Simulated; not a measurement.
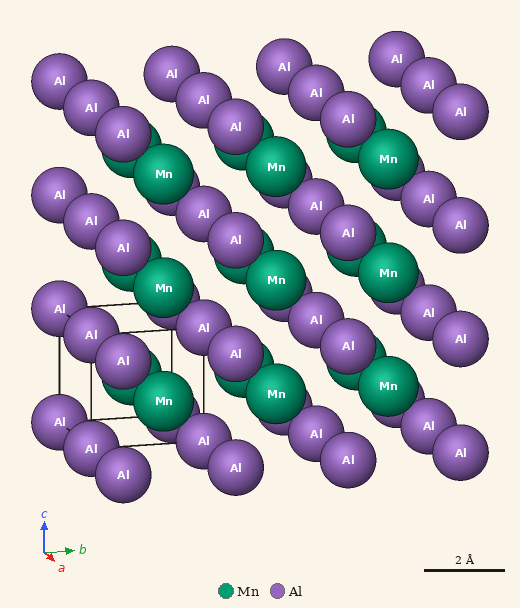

This is solid MnAl (set up in Pm-3m). The picture is a spheres-only view of the cell of the calculation, repeated 2 × 3 × 3 with one cell outlined, seen slightly off an axis.

These are results of an electronic-structure code, DFT PBE, scalar-relativistic, plane waves, PAW, not measurements. (plane-wave cutoff 420 eV; occupations gaussian; smearing width 0.1 eV; collinear spin) The k-mesh is chosen for each cell (14×14×14, 16×16×16).

Change: The crystal is put under a hydrostatic pressure of 90 GPa. Cell and atoms are relaxed at that pressure.

### What is the effect?

Cell: a = b = c 2.944 → 2.658 Å (−9.7 %). Volume −26.4 %. The atoms keep their places relative to the cell (all moves are under 0.005 Å). Near-neighbour distances before and after: Al–Mn 2.550 → 2.302 Å. The space group stays Pm-3m (No. 221). It costs 727 meV per atom. (The two runs use different k-meshes.) The pressure goes from 0.0 to 90.0 GPa. The absolute magnetisation per cell goes from 2.04 to 1.69 μB (net moment 1.88 and 1.64 μB). Both are metals.

Drawn alike, the variant:

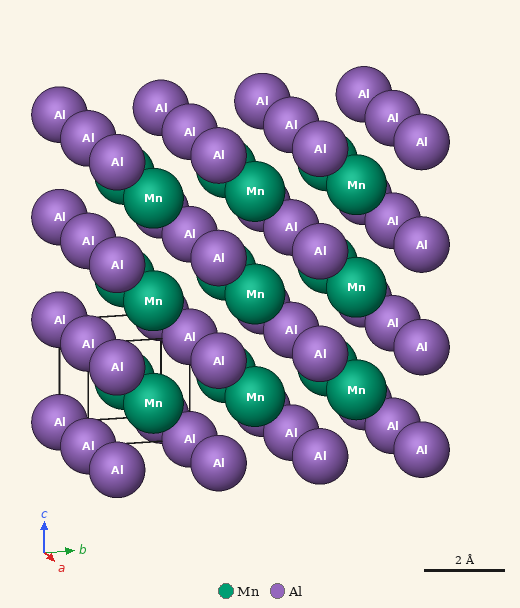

Run times: of two of the runs behind this (inputs of 2 atoms), the shorter took 12 s of wall time and the longer 30 s, on one thread of Intel Xeon 6975P-C (Granite Rapids), where recorded. For example: PBE cell relaxation, 12 s. Some hosts were shared with other jobs. The program was a development build.
